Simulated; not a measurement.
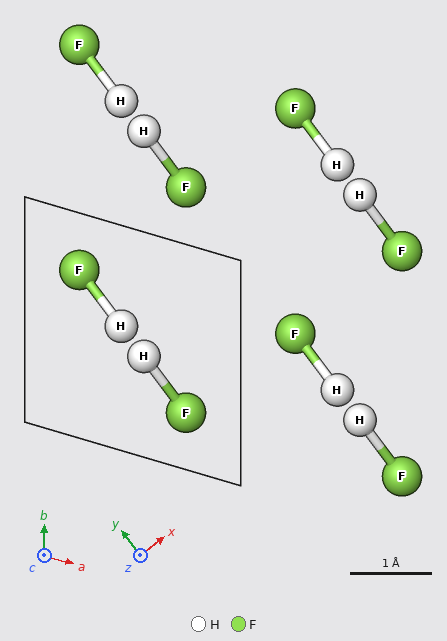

Crystalline HF (Cmc2_1): the cell is strained along y alone, with the atoms kept at their fractional coordinates. x, y and z are the Cartesian axes of the input. The picture shows the reference cell. A ball-and-stick model of the cell of the calculation, repeated 2 × 2 × 1 with one cell outlined, seen along the c axis.

The calculation used DFT LDA, scalar-relativistic, plane waves, PAW. (plane-wave cutoff 420 eV; k-point mesh 8 × 8 × 6; occupations gaussian; smearing width 0.05 eV; no spin polarisation). Energies (free energies at the smearing named) are counted from the cell as listed in its source, which wasn't relaxed.

The input:
```yaml
crystal:
  lattice:
    - [1.66877, -2.231992, 0.0]
    - [1.66877, 2.231992, 0.0]
    - [0.0, 0.0, 5.18096]
  atoms:
    - { symbol: H, position: [0.552231, 0.447769, 0.455764] }
    - { symbol: H, position: [0.447769, 0.552231, 0.955764] }
    - { symbol: F, position: [0.746914, 0.253086, 0.382236] }
    - { symbol: F, position: [0.253086, 0.746914, 0.882236] }
basis:
  ecutwfc: 420
kpoints:
  mp_grid: { grid: [8, 8, 6] }
hamiltonian:
  xc: lda
scf:
  occupations: { method: gaussian, width: 0.05 }
output:
  forces: true
  stress: true
  eigenvalues: true
```

Question: Predict the energy profile (the strain: −0.0200, −0.0150, −0.0100, −0.0050, 0.0000, 0.0050, 0.0100, 0.0150, 0.0175, 0.0200).

Answer:
```
 strain  ΔE (meV/atom)
−0.0200           0.05
−0.0150          −0.66
−0.0100          −0.86
−0.0050          −0.66
 0.0000           0.00
 0.0050           1.12
 0.0100           2.63
 0.0150           4.58
 0.0175           5.72
 0.0200           6.93
```

The lowest computed point lies at the strain −0.01 (−0.86 meV/atom). At the ends of the scan the energy is 0.05 meV/atom (−0.02) and 6.93 meV/atom (0.02). The unrelaxed reference is under a pressure of −3.0 GPa, which tilts the curve. The distortion keeps the space group Cmc2_1. At the strain −0.02 the cell of the drawing goes a 2.787 → 2.751 Å, b 2.787 → 2.751 Å, γ 106.4° → 105.3°.

The computed profile:

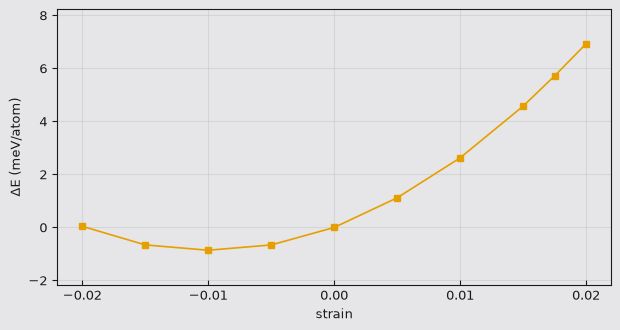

Cost: 10 of the runs behind this (LDA single point; inputs of 4 atoms) took 2.5 to 2.6 s of wall time each (median 2.5 s), on one thread (processor not recorded). The program was a development build.
